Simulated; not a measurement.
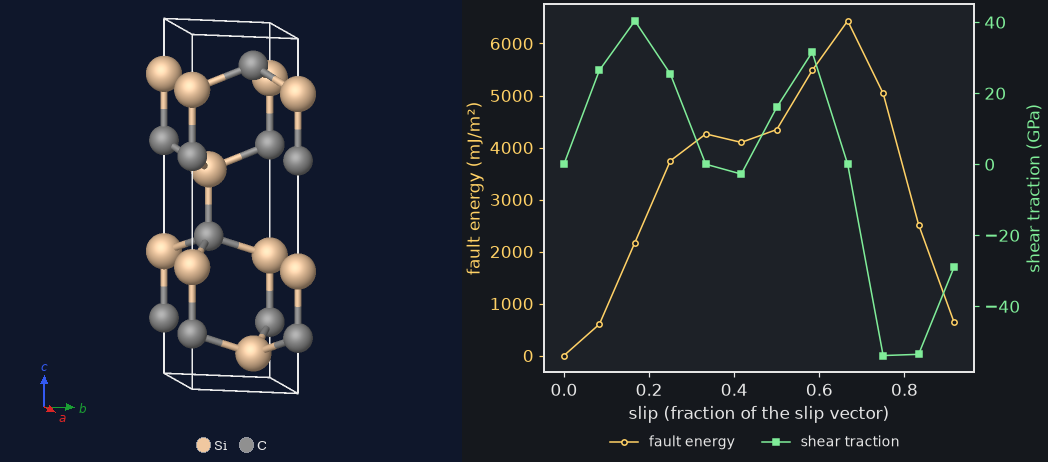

Method: rigid slide of a crystal across a plane by tilting cell vector c, one fault a cell, unrelaxed, by plane-wave density functional theory with PAW datasets, free energies less that of the undisturbed cell; scalar-relativistic. Level: r2SCAN, no spin polarisation.

```tsv
setting	value
wave cutoff	500 eV
k mesh	8×8×3
occupations	Gaussian
smearing width	0.05 eV
k shift	(0, 0, 0) (mesh steps)
start	relaxed
height of the cut	0 (fraction of cell vector c)
slip vector	(1, 1) (multiples of cell vectors a and b)
```

Structure:
```xyz
8
Lattice="-1.5388 -2.6652 0.0000 1.5388 -2.6652 0.0000 0.0000 0.0000 10.0768" Properties=species:S:1:pos:R:3 pbc="T T T"
Si    0.0000   -1.7768    5.9860
Si    0.0000   -3.5537    0.9476
Si    0.0000    0.0000    3.4673
Si    0.0000    0.0000    8.5057
C     0.0000   -1.7768    4.0912
C     0.0000   -3.5537    9.1296
C    -1.5388   -2.6652    1.5787
C    -1.5388   -2.6652    6.6171
```

**Figure.** Fault energy and shear traction against slip for SiC, space group P6_3mc (No. 186). The cell is drawn beside the plot.

The highest fault energy among the points, a lower bound to the barrier to rigid slip along this vector, is 6440 mJ/m² at slip 0.667; a local minimum of 4100 mJ/m² at slip 0.417 lies on this line, which needn't make it a metastable fault. The shear traction goes from 0.00 GPa at slip 0.0000 to −28.97 GPa at 0.9167, not monotonically, with a high of 40.37 GPa at 0.1667 and a low of −53.87 GPa at 0.7500. The spacing at cut is 1.89 Å.

Caveats: odd k mesh can miss points on the zone edge.

Time and hardware: 12 of the runs behind this (r2SCAN single point; inputs of 8 atoms) took 1.9 to 5.6 s of wall time each (median 4.8 s), on 2 threads of AMD EPYC 9R45 (Zen 5). Launch command: `dft run input.yaml --threads 2 --pin off --max-ram 5120MiB --backend cpu --events-out ev --progress --plain --runs-dir out`. The hosts were shared with other jobs. The program was a development build.
